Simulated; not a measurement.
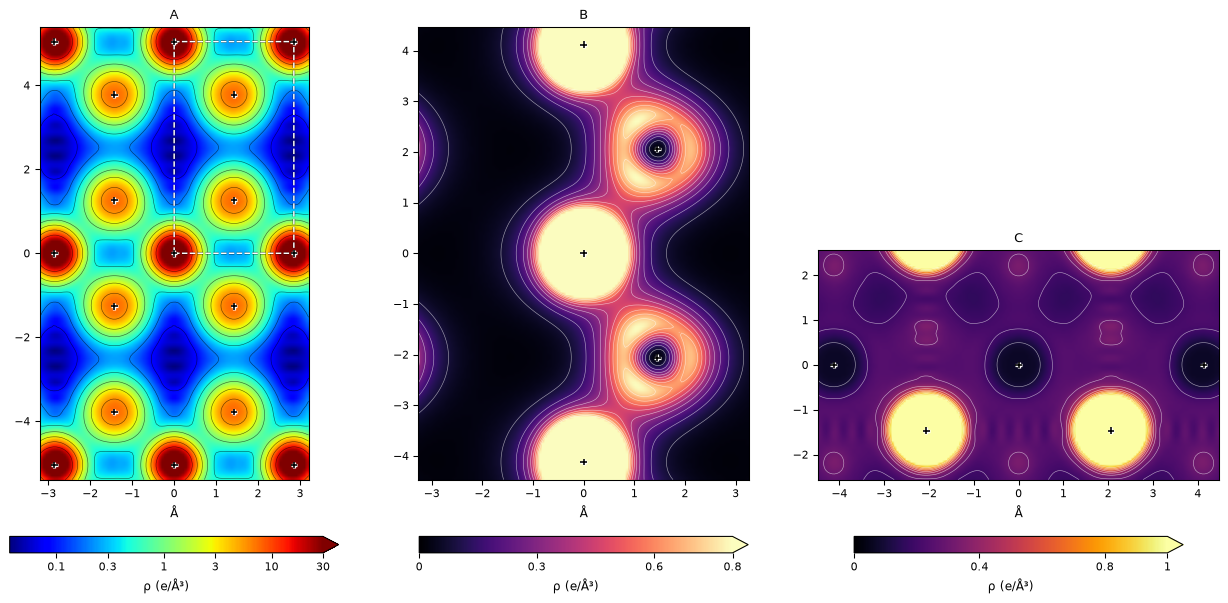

The valence charge density (pseudo) of 3 systems, each on a plane through atoms (crosses mark nuclei in the plane).

Level of theory: DFT LDA, scalar-relativistic, plane waves, PAW.

System 1: InP, the (011) plane of the conventional cell. Space group F-43m; a generated structure, not necessarily the stable one; changed on purpose from its base cell (volume × 1.000 of the coarse rest volume).

```yaml
crystal:
  lattice:
    - [5.82640, 0.00000, 0.00000]
    - [0.00000, 0.00000, -5.82640]
    - [0.00000, 5.82640, 0.00000]
  atoms:
    - { symbol: In, position: [0.50000, 0.50000, 0.00000] }
    - { symbol: In, position: [0.00000, 0.50000, 0.50000] }
    - { symbol: In, position: [0.00000, 0.00000, 0.00000] }
    - { symbol: In, position: [0.50000, 0.00000, 0.50000] }
    - { symbol: P, position: [0.25000, 0.75000, 0.25000] }
    - { symbol: P, position: [0.75000, 0.75000, 0.75000] }
    - { symbol: P, position: [0.75000, 0.25000, 0.25000] }
    - { symbol: P, position: [0.25000, 0.25000, 0.75000] }
```

System 2: CuO, the (100) plane of the standardised cell. Space group Cccm; computed without spin polarisation.

```
CELL_PARAMETERS angstrom
2.01359 -2.01445 0.16021
2.01359 2.01445 0.16021
-0.40038 0.00000 5.02845
ATOMIC_POSITIONS crystal
Cu 0.50000 0.00000 0.00185
Cu 0.00000 0.50000 0.50185
O 0.00001 0.99999 0.25185
O 0.99999 0.00001 0.75185
```

System 3: AlCu3, the (010) plane of the conventional cell. Space group Pmmn; a cell that goes back to a database of computed crystals (as listed there, or changed since), not necessarily the ambient phase; computed without spin polarisation.

```
Al Cu
1.0
     4.12672    0.00000    0.00000
     0.00000    5.05749    0.00000
     0.00000    0.00000    4.42047
Al Cu
2 6
Direct
  0.00000 0.00000 0.66402
  0.50000 0.50000 0.33598
  0.00000 0.50000 0.66837
  0.50000 0.00000 0.33163
  0.00000 0.25107 0.16370
  0.00000 0.74893 0.16370
  0.50000 0.24893 0.83630
  0.50000 0.75107 0.83630
```

Question: Which map belongs to which system?

Answer: Panel A is system 2, CuO: the plane holds Cu and O. Cu–O (1.90 Å): ρ at the midpoint is about 0.73 e/Å³. Panel B is system 1, InP: the plane holds In and P. In–P (2.52 Å): ρ is about 0.46 e/Å³ halfway. Panel C is system 3, AlCu3: the plane holds Al and Cu. Al–Cu (2.53 Å): the density is about 0.28 e/Å³ at the midpoint.

Wall-clock times: LDA single point (2 atoms), 1.2 s; LDA cell relaxation (2 runs, 4 to 8 atoms), 37 s to 2 min each. They ran on 4 threads of various AMD EPYC and Intel Xeon processors. Launch command: `dft run input.yaml --threads 4 --pin off --max-ram 12288MiB --backend cpu --events-out ev --progress --plain --runs-dir out`. This isn't a like-for-like benchmark. The hosts were shared, and the program was a development build.
